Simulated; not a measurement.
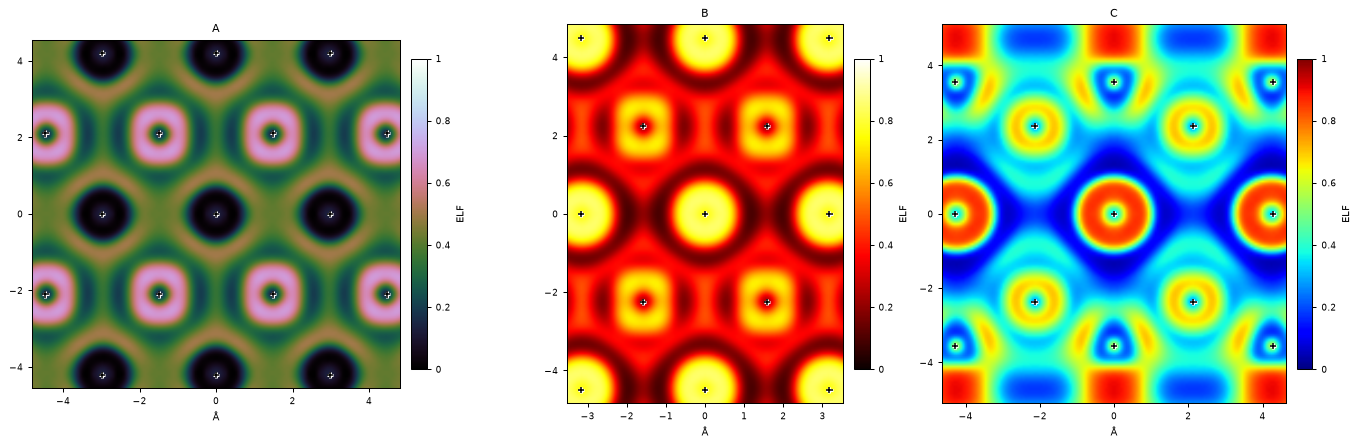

The ELF of 3 systems, each on a plane through atoms (crosses mark nuclei in the plane).

These are results of DFT PBEsol, scalar-relativistic, plane waves, PAW, not measurements.

System 1: YSi$_{2}$Ir$_{2}$, the (010) plane of the conventional cell. Space group I4/mmm; changed on purpose from its base cell (biaxial strain in the a-b plane, c and atoms relaxed: +6.0 %); computed pressure about −12 GPa in this cell; computed without spin polarisation.

```xyz
10
Lattice="4.2796 0.0000 0.0000 0.0000 4.2796 0.0000 0.0000 0.0000 9.5099" Properties=species:S:1:pos:R:3 pbc="T T T"
Y     0.0000    0.0000    0.0000
Y     2.1398    2.1398    4.7549
Si    0.0000    0.0000    3.5620
Si    2.1398    2.1398    1.1929
Si    2.1398    2.1398    8.3170
Si    0.0000    0.0000    5.9479
Ir    0.0000    2.1398    2.3775
Ir    2.1398    0.0000    2.3775
Ir    2.1398    0.0000    7.1324
Ir    0.0000    2.1398    7.1324
```

System 2: AlRu, the (101) plane of the conventional cell. Space group Pm-3m; a cell that goes back to a database of computed crystals (as listed there, or changed since), not necessarily the ambient phase; computed without spin polarisation.

```
CELL_PARAMETERS angstrom
2.97631 0.00000 0.00000
0.00000 2.97631 0.00000
0.00000 0.00000 2.97631
ATOMIC_POSITIONS crystal
Al 0.00000 0.00000 0.00000
Ru 0.50000 0.50000 0.50000
```

System 3: HfOs, the (11̄0) plane of the conventional cell. Space group Pm-3m; computed pressure about 12 GPa in this cell; computed without spin polarisation.

```xyz
2
Lattice="3.1757 0.0000 0.0000 0.0000 3.1757 0.0000 0.0000 0.0000 3.1757" Properties=species:S:1:pos:R:3 pbc="T T T"
Hf    0.0000    0.0000    0.0000
Os    1.5878    1.5878    1.5878
```

> Match each panel to its system.

Panel A is system 2, AlRu: the plane holds Al and Ru. Al–Ru (2.58 Å): the ELF is about 0.40 at the midpoint. Panel B is system 3, HfOs: the plane holds Hf and Os. Hf–Os (2.75 Å): the ELF is about 0.30 at the midpoint. Panel C is system 1, YSi$_{2}$Ir$_{2}$: the plane holds Y, Si and Ir. Si–Ir (2.45 Å): the ELF peaks at about 0.70 in the valence shell of Si, 0.9 Å from its nucleus, and is about 0.45 at the midpoint.

Timing: 3 timed runs behind this (inputs of 2 to 10 atoms) took 3.3 s to 3.5 min of wall time each, on 1 to 4 threads of Arm Neoverse V1 or Arm Neoverse V2. Launch command of the longest: `dft run input.yaml --threads 1 --pin off --max-ram 2560MiB --backend cpu --events-out ev --progress --plain --runs-dir out`. The hosts were shared with other jobs. The program was a development build.
